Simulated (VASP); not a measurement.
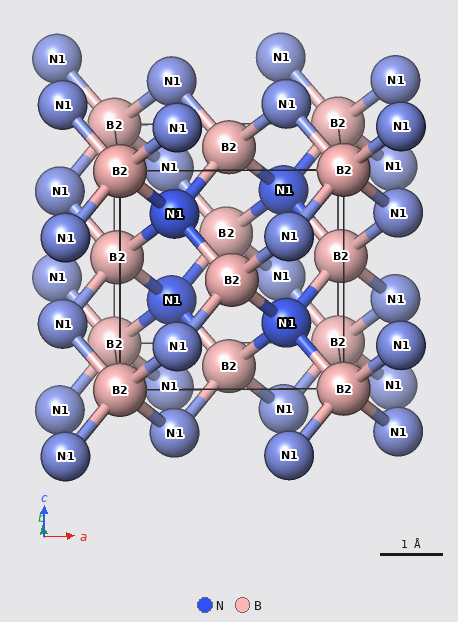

The input geometry of run 1 (ball-and-stick view of the cell 4 times as large as that of the calculation, set on its symmetry axes, seen at an oblique angle; neighbours outside the cell are drawn fainter; atoms are numbered from 1 in the order of the input). Near neighbours in the crystal (not all of them lie inside the picture): N has 4 B at 1.57 Å; B has 4 N at 1.57 Å.

**Two runs on BN**

System: BN (2 atoms in the cell).
Method of run 1: Kohn-Sham DFT of a periodic cell, revPBE, VASP PAW PBE potentials, recommended, no spin polarisation (VASP 6.6.1).

The structure derives from a Materials Project entry. 

## INCAR, run 1
```
SYSTEM = BN
  PREC = Accurate
  ENCUT = 600
  EDIFF = 1E-6
  ISMEAR = -1
  SIGMA = 0.05
  LREAL = .False.
  LASPH = .True.
  NELM = 80
  ALGO = Normal
  ISIF = 3
  LWAVE = .False.
  LCHARG = .False.
  GGA = RE
  IBRION = 2
  NSW = 60
  EDIFFG = -0.01
```

## KPOINTS, run 1
```
regular mesh
0
Gamma
  13 13 13
  0 0 0
```

## POSCAR, run 1
```
BN
1.0
    0.0000000000      1.8130010000      1.8130010000
    1.8130010000      0.0000000000      1.8130010000
    1.8130010000      1.8130010000      0.0000000000
N B
1 1
Direct
    0.2500000000      0.2500000000      0.2500000000
    0.0000000000      0.0000000000      0.0000000000
```

Launched with:
```bash
cat potpaw_PBE.64/N/POTCAR potpaw_PBE.64/B/POTCAR > POTCAR
mpirun -np 1 vasp_std > vasp.out
```

Hardware: 1 thread of Intel Xeon @ 2.50GHz (Skylake/Cascade Lake), 96 GiB of memory available, shared host.

## OSZICAR and lines of OUTCAR (run 1)
```
N       E                     dE             d eps       ncg     rms          rms(c)
DAV:   1     0.141426091977E+02    0.14143E+02   -0.55720E+03  1384   0.110E+03
DAV:   2    -0.174265543049E+02   -0.31569E+02   -0.30767E+02  1880   0.202E+02
DAV:   3    -0.176806983226E+02   -0.25414E+00   -0.25414E+00  1608   0.209E+01
DAV:   4    -0.176809323648E+02   -0.23404E-03   -0.23404E-03  1856   0.590E-01
DAV:   5    -0.176809324887E+02   -0.12395E-06   -0.12394E-06  1488   0.833E-03    0.667E+00
DAV:   6    -0.168409803953E+02    0.83995E+00   -0.33682E+00  1832   0.142E+01    0.329E+00
DAV:   7    -0.167828584956E+02    0.58122E-01   -0.88467E-02  1816   0.301E+00    0.192E+00
[...]
DAV:   5    -0.167747365605E+02    0.18728E-05   -0.56239E-06  1584   0.208E-02    0.118E-02
DAV:   6    -0.167747359389E+02    0.62164E-06   -0.33955E-07   696   0.770E-03
   2 F= -.16774736E+02 E0= -.16774736E+02  d E =-.347845E-04
       N       E                     dE             d eps       ncg     rms          rms(c)
DAV:   1    -0.167782588352E+02   -0.35223E-02   -0.61655E-02  1464   0.256E+00    0.321E-01
DAV:   2    -0.167764344552E+02    0.18244E-02   -0.84865E-03  1616   0.734E-01    0.869E-02
DAV:   3    -0.167763535878E+02    0.80867E-04   -0.22907E-04  1568   0.157E-01    0.358E-02
DAV:   4    -0.167763283400E+02    0.25248E-04   -0.37161E-05  1536   0.569E-02    0.989E-03
DAV:   5    -0.167763283848E+02   -0.44837E-07   -0.13486E-06  1128   0.104E-02
   3 F= -.16776328E+02 E0= -.16776328E+02  d E =-.162723E-02
[... from OUTCAR:]
  free energy    TOTEN  =       -16.77632838 eV
  energy without entropy =      -16.77632838  energy(sigma->0) =      -16.77632838
 E-fermi :   8.2018     XC(G=0): -12.6558     alpha+bet :-16.4224
  free  energy   TOTEN  =       -16.7763283848 eV
  energy  without entropy=      -16.7763283848  energy(sigma->0) =      -16.77632838
```

The input of run 2 differs as follows (lines with − go, lines with + come):
```diff
-  EDIFF = 1E-6
+  EDIFF = 1E-7
-  NELM = 80
-  ALGO = Normal
+  NELM = 100
+  ALGO = Fast
-  GGA = RE
+  GGA = 91
-  EDIFFG = -0.01
+  EDIFFG = -0.02
-regular mesh
+Automatic mesh
```

Predict how the results change.

The total energies belong to different methods, so their difference says nothing on which is more stable or more accurate. The gap on the mesh goes from 4.53 to 4.58 eV. The volume per atom goes from 6.02 to 5.95 Å³. The SCF takes 25 iterations over all geometry steps against 23.

## OSZICAR and lines of OUTCAR (run 2)
```
N       E                     dE             d eps       ncg     rms          rms(c)
DAV:   1     0.134216984517E+02    0.13422E+02   -0.55725E+03  1384   0.110E+03
DAV:   2    -0.182731675750E+02   -0.31695E+02   -0.30885E+02  1896   0.203E+02
DAV:   3    -0.185222205220E+02   -0.24905E+00   -0.24905E+00  1584   0.207E+01
DAV:   4    -0.185224514152E+02   -0.23089E-03   -0.23089E-03  1840   0.587E-01
DAV:   5    -0.185224515155E+02   -0.10028E-06   -0.10027E-06  1488   0.799E-03    0.675E+00
RMM:   6    -0.175925928211E+02    0.92986E+00   -0.11513E+00  1344   0.103E+01    0.322E+00
RMM:   7    -0.175261732501E+02    0.66420E-01   -0.21534E-01  1344   0.506E+00    0.184E+00
[...]
RMM:   5    -0.175100036453E+02    0.21219E-06   -0.81675E-07  1344   0.960E-03    0.232E-03
RMM:   6    -0.175100037257E+02   -0.80453E-07   -0.12744E-07   980   0.467E-03
   2 F= -.17510004E+02 E0= -.17510004E+02  d E =-.541567E-06
       N       E                     dE             d eps       ncg     rms          rms(c)
DAV:   1    -0.175100974142E+02   -0.93769E-04   -0.15621E-03  1568   0.410E-01    0.517E-02
RMM:   2    -0.175100488914E+02    0.48523E-04   -0.72991E-05  1344   0.874E-02    0.146E-02
RMM:   3    -0.175100472272E+02    0.16642E-05   -0.12295E-05  1344   0.421E-02    0.535E-03
RMM:   4    -0.175100464671E+02    0.76004E-06   -0.76124E-07  1344   0.101E-02    0.178E-03
RMM:   5    -0.175100463905E+02    0.76652E-07   -0.19219E-07  1009   0.464E-03
   3 F= -.17510046E+02 E0= -.17510046E+02  d E =-.432063E-04
[... from OUTCAR:]
  free energy    TOTEN  =       -17.51004639 eV
  energy without entropy =      -17.51004639  energy(sigma->0) =      -17.51004639
 E-fermi :   8.2382     XC(G=0): -12.7978     alpha+bet :-16.6319
  free  energy   TOTEN  =       -17.5100463905 eV
  energy  without entropy=      -17.5100463905  energy(sigma->0) =      -17.51004639
```

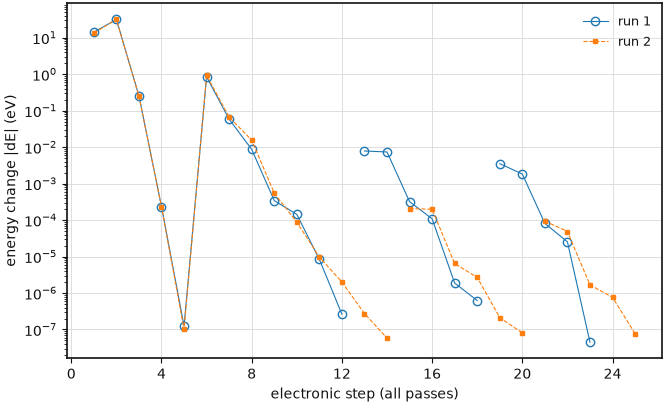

Convergence of the two runs: energy change |dE| against the electronic step. A break in a curve parts two SCF passes. Run 1 takes 23 steps in all, and run 2 takes 25.

## The two runs side by side

```tsv
quantity	run 1	run 2
outcome	converged	converged
free energy per atom (eV)	−8.3882	−8.7550
gap on the mesh (eV)	4.53	4.58
pressure (GPa)	0.01	0.01
volume per atom (Å³)	6.02	5.95
largest force (eV/Å)	0.000	0.000
SCF iterations	23	25
irreducible k-points	84	84
```

Run times: of two timed runs behind this (inputs of 2 atoms), the shorter took 16 s of wall time and the longer 19 s, on one MPI rank of Intel Xeon Platinum 8259CL (Skylake/Cascade Lake). For example: revPBE cell relaxation, 19 s. The machines were shared with other jobs.
